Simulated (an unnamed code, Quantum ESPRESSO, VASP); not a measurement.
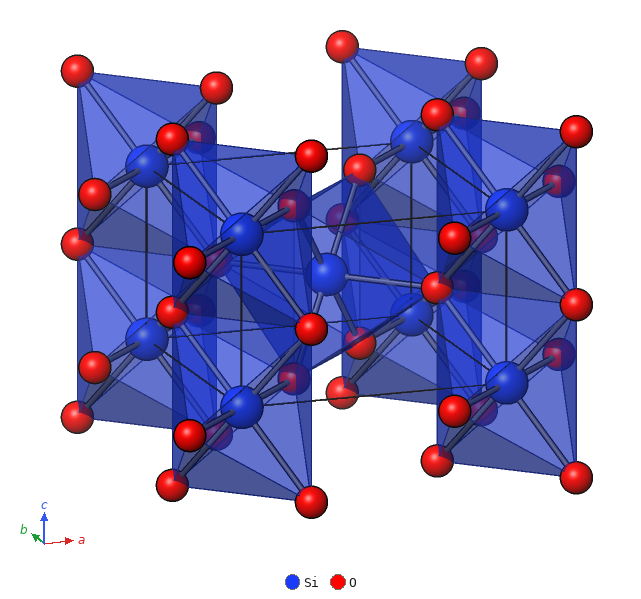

SiO₂, rutile, space group P4₂/mnm (No. 136), a = 4.233 Å, b = 4.233 Å, c = 2.693 Å, α = 90.00°, β = 90.00°, γ = 90.00°. This polyhedral model is shown slightly off an axis. The parallelepiped is the conventional unit cell. Some neighbours outside the box are added. The cell is a structure listed in the Materials Project. It needn't be the stable form of this composition.

One fixed geometry in three programs or potential sets. Alike in all runs: functional PBE; k mesh 6 × 6 × 10 on the run's cell of 6 atoms; occupations fermi-dirac, width 0.05 eV; no spin polarisation; no spin-orbit coupling.

| program | gap (eV) | pressure (GPa) |
| --- | --- | --- |
| VASP (PBE potentials, release 64 Si, O) | ? | ? |
| Quantum ESPRESSO (SSSP 1.3 efficiency) | 5.04 | 0.1 |
| unnamed code (unnamed-code PAW soft_1) | 5.04 | -0.2 |

**What does VASP (PBE potentials, release 64 Si, O) give?**

A gap of 5.02 eV and a pressure of 0.0 GPa. The other rows span 5.04 to 5.04 eV and -0.2 to 0.1 GPa.

**Is this cell larger or smaller than the equilibrium cell of this functional?**

Neither by much: all pressures given lie within 0.3 GPa of zero (-0.2 to 0.1 GPa), near the error of finite cutoffs.

Gaps are the least found among the computed k-points, which can miss the band edges. Plane-wave pressures hold the error of each finite cutoff. Two further runs, far from the rest for reasons not traced, are left out.

Notes on single rows: unnamed code (unnamed-code PAW soft_1): the pressure holds a Pulay correction of +0.6 GPa for the finite cutoff.

Run times:

|  | VASP | Quantum ESPRESSO | unnamed code |
| --- | --- | --- | --- |
| wall time | – | – | 2.7 s |
| run on | 1 core | 2 cores (one MPI rank each) | 1 thread |
| processor | Intel Xeon Platinum 8259CL (Skylake/Cascade Lake) | Arm Neoverse V2 | Intel Xeon at 2.3 GHz |
| launch command | `mpirun -np 1 vasp_std > vasp.out` | `OMP_NUM_THREADS=1 mpirun -n 2 pw.x -nk 2 -in pw.in > pw.out` | `dft run input.yaml --threads 1 --pin off --max-ram 3584MiB --backend cpu --events-out ev --progress --plain --runs-dir out` |

Each time is that of a single run on a host shared with other jobs, which can slow it. A time includes anything else that the run computed. The unnamed code was a development build. Quantum ESPRESSO was version 7.5.
